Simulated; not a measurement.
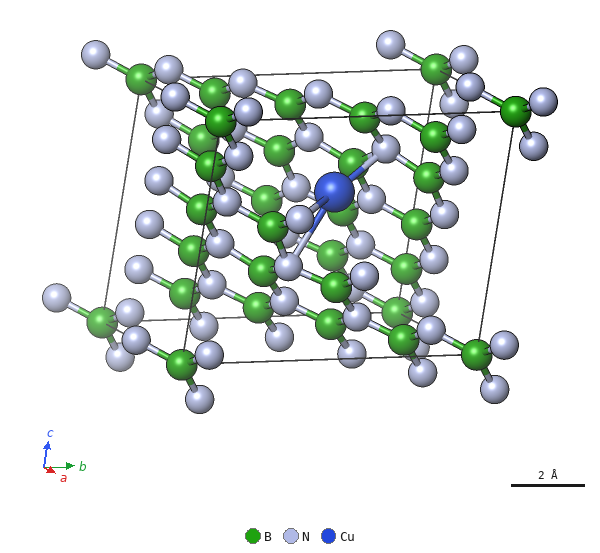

Fig. 1: The starting structure (ball-and-stick view of the cell of the calculation, seen slightly off an axis; bonded neighbours outside the cell are drawn too). An atom can appear more than once, as a periodic image.

# Run report: CuB24N24, geometry relaxation (part 1 of 3)

System: CuB24N24 (defect cell, 49 atoms in the cell).
Method: DFT PBE+D3(BJ), scalar-relativistic, plane waves, PAW, spin-polarised.

The structure derives from a Materials Project entry. It belongs to a series of runs on one base structure; here: Cu interstitial, charge +0, atoms relaxed at the host's cell, started again with a moment of 3 μB.

The input:
```yaml
crystal:
  lattice:
    - [-6.2652845342, -3.6172637124, 3.2948837584]
    - [-7.5183414411, 1.446905485, -3.2948837584]
    - [-2.5061138137, -7.2345274247, -3.2948837584]
  atoms:
    - { symbol: B, position: [1.0021091173, -7.21696e-05, -0.0015589051] }
    - { symbol: B, position: [0.8360577896, 0.791409172, 0.0399097726] }
    - { symbol: B, position: [0.8415230902, 0.0375109029, 0.7860912353] }
    - { symbol: B, position: [0.6671374923, 0.584368917, 0.0833577281] }
    - { symbol: B, position: [0.164374977, 0.2105490847, 0.9602937052] }
    - { symbol: B, position: [0.6557382211, 0.8423281489, 0.8406780486] }
    - { symbol: B, position: [0.1605584503, 0.4629248245, 0.7127730623] }
    - { symbol: B, position: [0.6757707463, 0.0789175514, 0.5778641362] }
    - { symbol: B, position: [0.1669755966, 0.7100577586, 0.4583456358] }
    - { symbol: B, position: [0.1672823082, 0.9590530809, 0.2081016794] }
    - { symbol: B, position: [0.4932821902, 0.3800742823, 0.1292890598] }
    - { symbol: B, position: [0.4704425609, 0.6448930448, 0.8966142387] }
    - { symbol: B, position: [1.0154029052, 0.2417894916, 0.7418904761] }
    - { symbol: B, position: [0.4753538935, 0.8953385379, 0.6398550397] }
    - { symbol: B, position: [1.0283418303, 0.486024845, 0.4838601903] }
    - { symbol: B, position: [0.501627956, 0.125781349, 0.3740041034] }
    - { symbol: B, position: [1.0085750513, 0.7461939337, 0.2444489391] }
    - { symbol: B, position: [0.3109246684, 0.4303573798, 0.9309828176] }
    - { symbol: B, position: [0.3158969527, 0.677618713, 0.6775112414] }
    - { symbol: B, position: [0.852512149, 0.2794685587, 0.5279688823] }
    - { symbol: B, position: [0.3268986826, 0.9221060087, 0.4206568188] }
    - { symbol: B, position: [0.8622654859, 0.5250404596, 0.2714625649] }
    - { symbol: B, position: [0.6909006539, 0.3192259771, 0.3159688893] }
    - { symbol: B, position: [0.3320443359, 0.1683870639, 0.1678490519] }
    - { symbol: "N", position: [0.1199934867, 0.5521166683, 0.5509502269] }
    - { symbol: "N", position: [0.9770406457, 0.329940478, 0.5785858763] }
    - { symbol: "N", position: [0.9674028483, 0.5842451174, 0.332724411] }
    - { symbol: "N", position: [0.7973664879, 0.1255572077, 0.6270673702] }
    - { symbol: "N", position: [0.2677272854, 0.7717521011, 0.5197607938] }
    - { symbol: "N", position: [0.8224646984, 0.3622508461, 0.3563903075] }
    - { symbol: "N", position: [0.2782367625, 0.0146742443, 0.263857357] }
    - { symbol: "N", position: [0.7880799735, 0.6339455323, 0.1319419952] }
    - { symbol: "N", position: [0.2710109025, 0.2690960121, 0.0185527707] }
    - { symbol: "N", position: [0.2494872433, 0.5304404996, 0.7817754531] }
    - { symbol: "N", position: [0.5997423266, 0.9398954394, 0.6880243947] }
    - { symbol: "N", position: [0.6224047871, 0.1749116642, 0.423081337] }
    - { symbol: "N", position: [0.1135560638, 0.8050838978, 0.3040800121] }
    - { symbol: "N", position: [0.6173817881, 0.427910222, 0.1753029317] }
    - { symbol: "N", position: [0.1118482645, 0.0559941221, 0.0552641201] }
    - { symbol: "N", position: [0.5928734145, 0.6940325083, 0.9434058713] }
    - { symbol: "N", position: [0.1125361788, 0.3057013266, 0.8052913401] }
    - { symbol: "N", position: [0.4349181932, 0.9800043157, 0.478077844] }
    - { symbol: "N", position: [0.4448504948, 0.2231537907, 0.2217799683] }
    - { symbol: "N", position: [0.9458610818, 0.8474852256, 0.0964050086] }
    - { symbol: "N", position: [0.4170282692, 0.4895967295, 0.9901697979] }
    - { symbol: "N", position: [0.9503628244, 0.0948927657, 0.8432051205] }
    - { symbol: "N", position: [0.7757381658, 0.8915319964, 0.8903773906] }
    - { symbol: "N", position: [0.3999895898, 0.7546568035, 0.7503589767] }
    - { symbol: Cu, position: [0.6462904523, 0.5304152361, 0.6252325798], spin: 3.0 }
  host:
    lattice:
      - [1.2530569068, 0.7234527425, 3.2948837584]
      - [-1.2530569068, 0.7234527425, 3.2948837584]
      - [0.0, -1.446905485, 3.2948837584]
    atoms:
      - { symbol: B, position: [0.9996975441, 0.9996975441, 0.9996975441] }
      - { symbol: "N", position: [0.3327354559, 0.3327354559, 0.3327354559] }
basis:
  ecutwfc: 420
  xc_grid: 2
kpoints:
  mp_grid: { grid: [2, 2, 2], shift: [0.0, 0.0, 0.0] }
hamiltonian:
  xc: pbe
  dispersion: d3bj
scf:
  occupations: { method: gaussian, width: 0.01 }
output:
  forces: true
  stress: false
  eigenvalues: true
  populations: true
  charged_corrections:
    defect_position: [0.70833333, 0.55729167, 0.58854167]
    epsilon: [[6.5997, 0.0, 0.0], [0.0, 6.5997, 0.0], [0.0, 0.0, 3.0904]]
  write_density: true
  write_potential: true
  elf: true
  volumetric_format: npy
magnetization:
  spin_polarized: true
relax:
  adjacent_minimum: "off"
  f_tol: 0.025
  max_steps: 45
```

Machine: 4 threads of Arm Neoverse V2, 24 GiB of memory available, shared host.

Launched with:
```bash
dft run input.yaml --threads 4 --pin off --max-ram 10240MiB --backend cpu --events-out ev --progress --plain --runs-dir out
```

The program's output:
```
Engine: dft, aarch64-unknown-linux-gnu
Pseudopotentials: kind: paw
Pseudopotential: B, paw, valence charge 3, recommended cutoff 420 eV (normal), B.paw
Pseudopotential: N, paw, valence charge 5, recommended cutoff 420 eV (normal), N.paw
Pseudopotential: Cu, paw, valence charge 19, recommended cutoff 420 eV (normal), Cu.paw
Functional definition: PBE
  parameter kappa = 0.804
  parameter beta = 0.06672455060314922
  exchange = pbe_x(kappa = kappa, mu = beta*pi^2/3)
  correlation = pbe_c(beta = beta)
Crystal: 49 atoms, lattice volume = 430.114 Å³
Basis set: ecut = 420 eV, 8403 PW (Γ), exchange–correlation on 108×120×120 points (8 copies of the dense FFT grid, shifted against one another)
Bands: 156, of which v1, the nominal top of the filled ones, is band 106 counted from 1 (105 counted from 0)
Symmetry: 1 space group operations
Space group: P1 (ITA 1), of the structure as read, at distance tolerance 7.5e-5 Å
Magnetic group: BNS 1.1 (UNI 1), of the structure as read, at distance tolerance 7.5e-5 Å
k-points: 8
Non-local potential: B, projectors of the file, l = 0: 2, l = 1: 2, l = 2: 1
Non-local potential: N, projectors of the file, l = 0: 2, l = 1: 2, l = 2: 1
Non-local potential: Cu, projectors of the file, l = 0: 3, l = 1: 2, l = 2: 3, l = 3: 1
PAW form: soft (Blöchl's): semilocal exchange-correlation on the pseudo side does not see the compensation charge
PAW one-centre angular grid: B, 110 points (default); XC on 64 Gauss nodes
PAW one-centre angular grid: N, 110 points (default); XC on 64 Gauss nodes
PAW one-centre angular grid: Cu, 590 points (default); XC on 64 Gauss nodes
Initial density: superposition of atomic densities (chi_scale 0.1, normalization cell, long waves kept (reshape's long-wave potential 0.41 eV rms))
Starting moments: Σ|m| = 3 μB on 1 of 49 sites
Initial wavefunctions: pseudopotential atomic-orbital guess
Functional: x = pbe(κ = 0.804, μ = 0.2195149727645171), c = pbe(β = 0.06672455060314922)
SCF iter   1: F=—  HF=-19675.182725 eV  |F-HF|=—  |Δ(HF+E_count)|=         —  Δρ=1.14e-1 (↑8.28e-2 ↓1.14e-1)  dr2=9.14e1  dr2_m=1.79e1  M=1.000 μB ∫|m|=1.012 μB  β_m=0.30  ethr=3.10e-3  ⟨swp⟩=6.0  Hψ=11334  notcnv=0  defer=398
preconditioner: auto → Resta (q_TF=auto, 2.423 Å⁻¹)  ε∞=3.4  [insulator: Δε(μ)=0.154 eV  Ē_g=16.626 eV  σ=0.010 eV  W_gap=1.00  n_scr=100 (ndim 8)  ℏωp=25.5 eV  f_vac=0.000  D(μ)=0.00/eV (n_scr^D=0)  ε∞_Penn≈3.4]
spin=Collinear: Resta preconditioning applied to the charge; magnetization (m = ρ↑ − ρ↓) channel mixes plain (no charge-response kernel on spin).
SCF iter   2: F=—  HF=-19655.208311 eV  |F-HF|=—  |Δ(HF+E_count)|=    2.00e1  Δρ=6.35e-2 (↑6.06e-2 ↓6.35e-2)  dr2=2.99e1  dr2_m=8.45e0  M=1.000 μB ∫|m|=1.040 μB  β_m=0.30  ethr=3.10e-3  ⟨swp⟩=3.0  Hψ=4750  notcnv=0  defer=707
SCF iter   3: F=—  HF=-19646.471372 eV  |F-HF|=—  |Δ(HF+E_count)|=    8.74e0  Δρ=3.92e-2 (↑3.92e-2 ↓3.85e-2)  dr2=4.95e0  dr2_m=4.46e0  M=0.750 μB ∫|m|=0.808 μB  β_m=0.30  ethr=3.10e-3  ⟨swp⟩=3.2  Hψ=4197  notcnv=0  defer=699
SCF iter   4: F=—  HF=-19645.351527 eV  |F-HF|=—  |Δ(HF+E_count)|=    1.12e0  Δρ=2.83e-2 (↑2.83e-2 ↓2.27e-2)  dr2=7.65e-1  dr2_m=2.33e0  M=0.750 μB ∫|m|=0.799 μB  β_m=0.30  ethr=2.35e-3  ⟨swp⟩=3.4  Hψ=3923  notcnv=0  defer=689
SCF iter   5: F=—  HF=-19645.406926 eV  |F-HF|=—  |Δ(HF+E_count)|=   5.54e-2  Δρ=1.89e-2 (↑1.89e-2 ↓1.76e-2)  dr2=8.84e-2  dr2_m=1.29e0  M=0.750 μB ∫|m|=0.788 μB  β_m=0.30  ethr=3.62e-4  ⟨swp⟩=2.6  Hψ=3915  notcnv=0  defer=688
SCF iter   6: F=—  HF=-19645.515480 eV  |F-HF|=—  |Δ(HF+E_count)|=   1.09e-1  Δρ=1.54e-2 (↑1.54e-2 ↓1.14e-2)  dr2=6.24e-2  dr2_m=6.99e-1  M=0.750 μB ∫|m|=0.785 μB  β_m=0.30  ethr=4.19e-5  ⟨swp⟩=2.1  Hψ=3680  notcnv=0  defer=688
SCF iter   7: F=—  HF=-19645.561811 eV  |F-HF|=—  |Δ(HF+E_count)|=   4.63e-2  Δρ=1.13e-2 (↑8.80e-3 ↓1.13e-2)  dr2=2.39e-2  dr2_m=3.97e-1  M=0.750 μB ∫|m|=0.779 μB  β_m=0.30  ethr=2.96e-5  ⟨swp⟩=2.9  Hψ=3693  notcnv=0  defer=688
Mixer restart at iter 7: flushing history
spin-set hold released at iteration 7 (site moments contracting): the magnetisation degrees of freedom join the quasi-Newton model from the next iteration; the mixer history was flushed
SCF iter   8: F=—  HF=-19645.582511 eV  |F-HF|=—  |Δ(HF+E_count)|=   2.07e-2  Δρ=7.58e-3 (↑7.58e-3 ↓7.30e-3)  dr2=1.76e-3  dr2_m=2.18e-1  M=0.750 μB ∫|m|=0.778 μB  β_m=0.65  ethr=1.13e-5  ⟨swp⟩=2.5  Hψ=3510  notcnv=0  defer=688
SCF iter   9: F=—  HF=-19645.709898 eV  |F-HF|=—  |Δ(HF+E_count)|=   1.27e-1  Δρ=7.16e-3 (↑5.17e-3 ↓7.16e-3)  dr2=4.13e-1  dr2_m=3.95e-3  M=0.750 μB ∫|m|=0.786 μB  β_m=0.65  ethr=8.33e-7  ⟨swp⟩=4.4  Hψ=5772  notcnv=0  defer=688
SCF iter  10: F=—  HF=-19645.611560 eV  |F-HF|=—  |Δ(HF+E_count)|=   9.83e-2  Δρ=2.02e-4 (↑1.85e-4 ↓2.02e-4)  dr2=5.39e-5  dr2_m=1.38e-4  M=0.750 μB ∫|m|=0.799 μB  β_m=0.81  ethr=8.33e-7  ⟨swp⟩=4.2  Hψ=5804  notcnv=0  defer=688
SCF iter  11: F=—  HF=-19645.611746 eV  |F-HF|=—  |Δ(HF+E_count)|=   1.86e-4  Δρ=6.62e-5 (↑6.62e-5 ↓4.93e-5)  dr2=1.77e-5  dr2_m=9.72e-6  M=0.750 μB ∫|m|=0.803 μB  β_m=0.91  ethr=7.41e-9  ⟨swp⟩=25.0  Hψ=30841  notcnv=0
SCF iter  12: F=—  HF=-19645.611775 eV  |F-HF|=—  |Δ(HF+E_count)|=   2.91e-5  Δρ=4.15e-5 (↑4.15e-5 ↓2.76e-5)  dr2=1.41e-5  dr2_m=4.06e-7  M=0.750 μB ∫|m|=0.805 μB  β_m=0.80  ethr=7.41e-9  ⟨swp⟩=12.4  Hψ=19470  notcnv=0
SCF iter  13: F=—  HF=-19645.611773 eV  |F-HF|=—  |Δ(HF+E_count)|=   2.21e-6  Δρ=7.62e-6 (↑6.95e-6 ↓7.62e-6)  dr2=6.76e-7  dr2_m=4.75e-8  M=0.750 μB ∫|m|=0.805 μB  β_m=0.79  ethr=6.68e-9  ⟨swp⟩=11.0  Hψ=16691  notcnv=0
SCF iter  14: F=-19645.611773 eV  HF=-19645.611773 eV  |F-HF|=6.04e-8  |Δ(HF+E_count)|=   1.24e-7  Δρ=3.79e-6 (↑3.79e-6 ↓3.71e-6)  dr2=1.70e-7  dr2_m=7.18e-9  M=0.750 μB ∫|m|=0.805 μB  ethr=3.20e-10  ⟨swp⟩=9.1  Hψ=13630  notcnv=0
SCF 1 converged in 14 iterations: F = -19645.611773 eV  dr2 = 1.70e-7
  greatest PAW one-centre occupation: 1.000 electrons in one spin orbital (limit 2), on the Cu atom at site 48 (counted from 0), in its partial waves of l = 0
relax step   1: F+E_penalty+E_count = -19645.61177285 eV  Δ(F+E_penalty+E_count) = +0.000e0 eV  max|allowed force component| = 1.859e-2 eV/Å  Δτ_max = 0.0000 Å  (14 SCF iters, dr2 threshold 1.56e-5 eV, accepted)
Initial density: handed on by an earlier stage of this run
Starting moments: Σ|m| = 3 μB on 1 of 49 sites; this step starts from the density that it was given
Initial wavefunctions: those handed on with the density
iter 1 solved again at ethr=7.93e-11 eV; its pass at ethr=3.10e-3 eV (dr2=1.67e-7 eV) is discarded
SCF iter   1: F=—  HF=-19645.611773 eV  |F-HF|=—  |Δ(HF+E_count)|=         —  Δρ=3.77e-6 (↑3.77e-6 ↓3.68e-6)  dr2=1.67e-7  dr2_m=7.18e-9  M=0.750 μB ∫|m|=0.805 μB  β_m=0.30  ethr=7.93e-11  ⟨swp⟩=1.0  Hψ=5888  notcnv=0
preconditioner: auto → Resta (q_TF=auto, 2.423 Å⁻¹)  ε∞=3.7  [insulator: Δε(μ)=0.029 eV  Ē_g=15.515 eV  σ=0.010 eV  W_gap=0.96  n_scr=100 (ndim 8)  ℏωp=25.5 eV  f_vac=0.013  D(μ)=1.73/eV (n_scr^D=0)  ε∞_Penn≈3.7]
spin=Collinear: Resta preconditioning applied to the charge; magnetization (m = ρ↑ − ρ↓) channel mixes plain (no charge-response kernel on spin).
iter 2 did not close the SCF: its close was put off for a magnetic moment that had not settled (scf_convergence_deferred on its scf_iter line)
SCF iter   2: F=-19645.611773 eV  HF=-19645.611773 eV  |F-HF|=2.32e-8  |Δ(HF+E_count)|=   6.08e-9  Δρ=1.52e-6 (↑1.52e-6 ↓1.48e-6)  dr2=2.85e-8  dr2_m=4.81e-9  M=0.750 μB ∫|m|=0.805 μB  β_m=0.33  ethr=4.74e-11  ⟨swp⟩=6.2  Hψ=12169  notcnv=0
iter 3 did not close the SCF: its close was put off for a magnetic moment that had not settled (scf_convergence_deferred on its scf_iter line)
SCF iter   3: F=-19645.611773 eV  HF=-19645.611773 eV  |F-HF|=1.69e-8  |Δ(HF+E_count)|=   1.24e-8  Δρ=1.42e-6 (↑1.42e-6 ↓1.40e-6)  dr2=2.62e-8  dr2_m=2.93e-9  M=0.750 μB ∫|m|=0.805 μB  β_m=0.54  ethr=1.35e-11  ⟨swp⟩=5.4  Hψ=11530  notcnv=0
SCF iter   4: F=-19645.611773 eV  HF=-19645.611773 eV  |F-HF|=8.51e-10  |Δ(HF+E_count)|=   2.43e-8  Δρ=4.48e-7 (↑4.48e-7 ↓3.66e-7)  dr2=2.49e-9  dr2_m=1.22e-10  M=0.750 μB ∫|m|=0.805 μB  ethr=1.24e-11  ⟨swp⟩=5.4  Hψ=12345  notcnv=0
SCF 2 converged in 4 iterations: F = -19645.611773 eV  dr2 = 2.49e-9
relax step   2: F+E_penalty+E_count = -19645.61177295 eV  Δ(F+E_penalty+E_count) = -1.044e-7 eV  max|allowed force component| = 1.866e-2 eV/Å  Δτ_max = 0.0000 Å  (4 SCF iters, accepted)
```

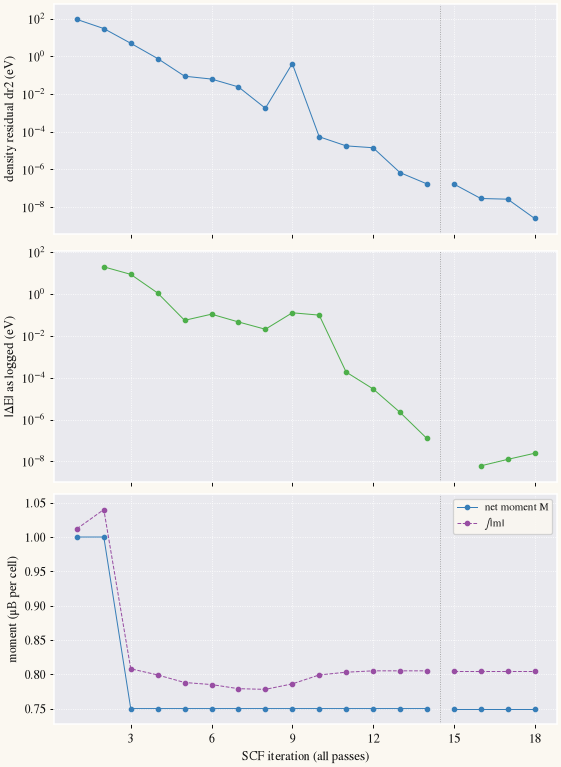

Fig. 2: Convergence of the self-consistent field: density residual dr2, size of the energy change and magnetic moment against the SCF iteration. The dotted lines part the SCF passes of the relaxation: geometry steps, rejected trials and re-solves on a re-selected basis. The passes take 14 and 4 iterations. The net moment goes from 1.0 to 0.8 μB per cell.

```
SCF converged after 4 iterations
Magnetization: 0.7500 μB (105.8750 up, 105.1250 down)
Absolute magnetization: 0.8083 μB (∫|ρ↑−ρ↓|, with the PAW one-centre terms)
Spin contamination: 0.0025 ħ² per cell (⟨S²⟩ above its minimum at these occupations)
Per-site moments (μB) at R_I (Å): [(0.0011244965020075466, 0.5970169202449392), (0.00032773695219222304, 0.5961876855979349), (0.0023536632386740833, 0.594147524250262), (0.0004257061851328553, 0.5960786835566972), (0.0011643781072417673, 0.5963666543600293), (0.0008368787308504162, 0.5949220996145987), (0.003317980124417364, 0.5948424826297232), (0.002254757154916733, 0.5927440067949706), (0.0010122776900557617, 0.5953546513843527), (0.0012206549739323942, 0.596678435185649), (0.001355253932739195, 0.5958318803879681), (0.0006495807906976678, 0.5954986952949536), (0.0033476511533438455, 0.5952307520919926), (0.0063026948988002965, 0.594186805607485), (0.0035393598920090835, 0.5941591956475168), (0.001103172324755497, 0.5956778212388613), (-8.534676732602415e-5, 0.5962270139609468), (0.0021282899100982413, 0.5948419118438564), (0.009059112951532637, 0.5992078200234758), (0.026090995026271484, 0.6007668760385769), (0.0002208727796274381, 0.5961625038956306), (0.0014612401442080105, 0.5950136445128081), (0.003686324988720175, 0.5954648724246803), (0.0004046548267870959, 0.5961737039788143), (-2.692632541713751e-5, 0.5941591956475168), (0.02386990115284521, 0.5990340934016711), (-0.0005993943289492226, 0.5990464540298994), (0.008072584080770863, 0.5927440067949706), (0.005514464328521428, 0.5953546513843527), (0.031715175013422255, 0.5954648724246803), (-9.901951989680547e-5, 0.5961625038956306), (-0.00028002967192194376, 0.5950136445128081), (0.00014799196392513382, 0.5948419118438564), (0.007621602573500165, 0.5948424826297232), (-0.00017020082118965042, 0.594186805607485), (0.0025336519636432187, 0.5956778212388613), (0.00028172661977296347, 0.5965311208240861), (0.0005881935404104171, 0.5958318803879681), (0.0018984343879349713, 0.5963666543600293), (0.0008195877300590706, 0.5954986952949536), (-0.00044830477396321064, 0.5952307520919926), (0.0008326453176110516, 0.5958096660774984), (0.001463541783318127, 0.5961547349741838), (0.0010480603365255897, 0.5962270139609468), (0.0022868486087751832, 0.5976888374507922), (0.0011422701675289487, 0.5965068285452496), (-0.00028473621002047633, 0.5949220996145987), (0.028655465695365902, 0.6013845666587734), (0.0454750989998725, 0.840983964311891)]
Free energy (F): -19645.611773 eV
Harris-Foulkes:  -19645.611773 eV  (|F-HF|=8.51e-10)
Internal energy: -19645.611687 eV  (E = F + TS)
E sigma→0 (E₀):  -19645.611730 eV
Entropy (-TS):   -0.000086 eV (-0.002 meV/atom)
Fermi energy:    8.909124 eV
```

Run time: the PBE+D3(BJ) relaxation behind this (49 atoms in its input) needed 77 s of wall time on 4 threads of Arm Neoverse V2. The machine was shared, so the time is rough. The program was a development build.
